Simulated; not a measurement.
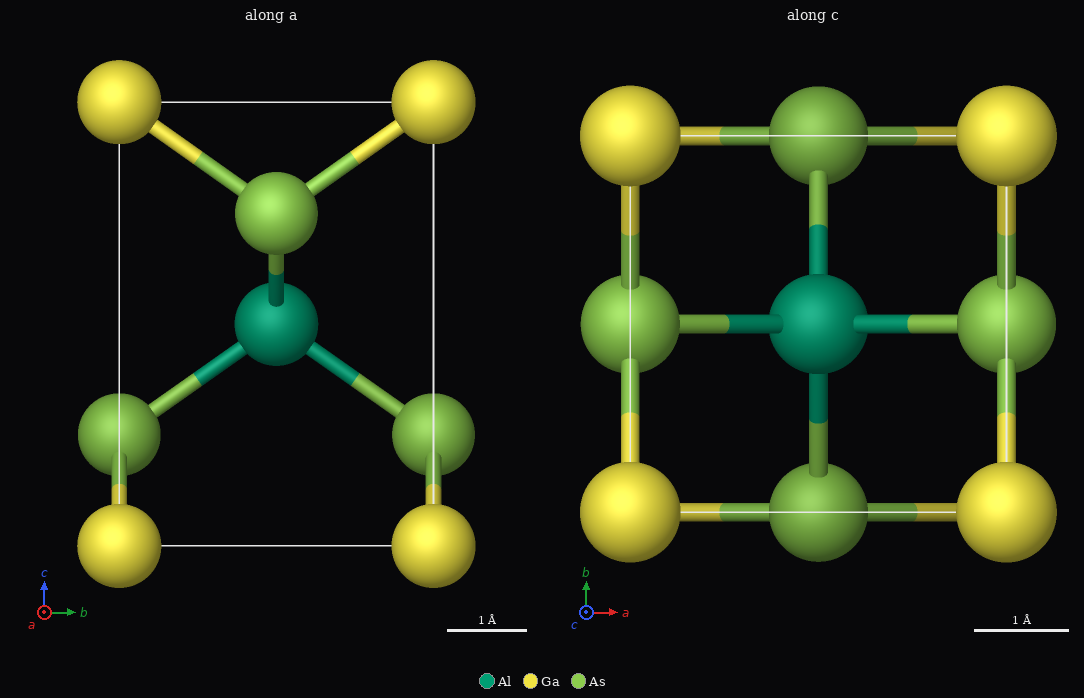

Ball-and-stick model, viewed along the a axis and along the c axis. The frame is the conventional unit cell; atoms at its boundary are shown with their periodic copies.

AlGaAs₂, space group P-4m2 (No. 115), a = 4.01 Å, b = 4.01 Å, c = 5.67 Å, α = 90.00°, β = 90.00°, γ = 90.00°.

The calculation: DFT r2SCAN, scalar-relativistic, plane waves, PAW, with a basis cut at 500 eV, an 8×8×6 sampling of the Brillouin zone, Gaussian smearing of 0.02 eV, no spin polarisation.

**How large a gap does the method give, if there is one?**

A semiconductor at this level, with a gap of 1.47 eV.

**Which way would the volume go on relaxing?**

The computed pressure is 0.0 GPa, close to zero.

It goes back to a structure listed in the Materials Project, with elements exchanged, so it need not be a known form of the compound. Earlier steps of the study may have refined or changed the cell and positions. The program was used for an electronic-structure calculation on it.

Timing: the run behind this (4 atoms in its input, 2 SCF iterations) took 60 s on one thread of Intel Xeon Platinum 8488C (Sapphire Rapids), with a peak memory of 0.58 GiB. The host was shared with other jobs. The program was a development build.
